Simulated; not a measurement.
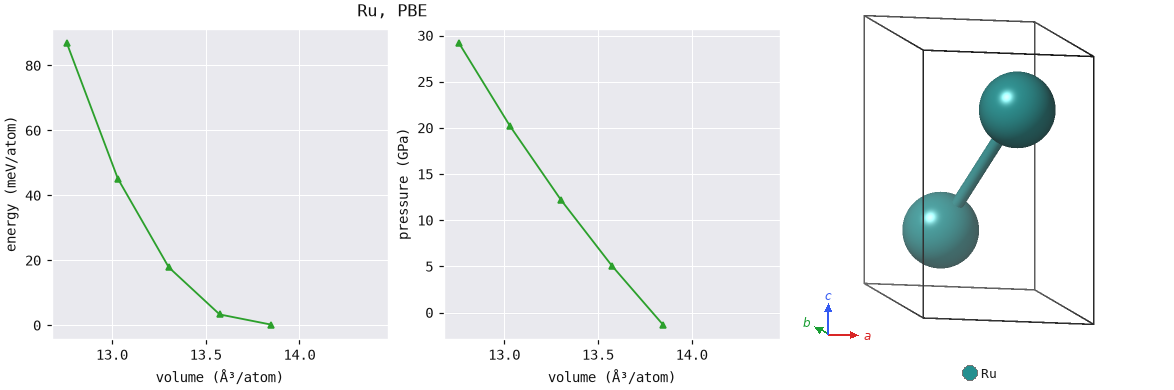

Plotted: energy and pressure against volume for Ru, space group P6_3/mmc (No. 194). The conventional cell is drawn beside the plot.

Cell as given: a = 2.706 Å, b = 2.706 Å, c = 4.282 Å, α = 90.00°, β = 90.00°, γ = 120.00°; 2 atoms.

Calculation: plane-wave DFT, no spin polarisation; energies at scaled volumes of the given cell, shape and fractions fixed, counted from the fit's minimum, third-order Birch-Murnaghan fit. Level: PBE.

k mesh 11×11×6; occupations Fermi–Dirac; smearing width 0.05 eV; potentials PseudoDojo standard; wave cutoff 1143 eV; density cutoff 4572 eV.

The points at volume 14.12 Å³/atom and 14.39 Å³/atom are left out of the plot. What values does the calculation give there?

```json
{"volume (Å³/atom)": "14.12", "energy (meV/atom)": "7.29", "pressure (GPa)": "-6.94"}
{"volume (Å³/atom)": "14.39", "energy (meV/atom)": "23.41", "pressure (GPa)": "-11.98"}
```

Limits of the calculation: the atomic fractions, and in a volume scan the shape, are frozen while scaling, which makes layered, chain and framework solids too stiff.

The PBE equation of state behind this (2 atoms in its input) took 23 s on 2 threads of Arm Neoverse V2. The host was shared, and the program was a development build.
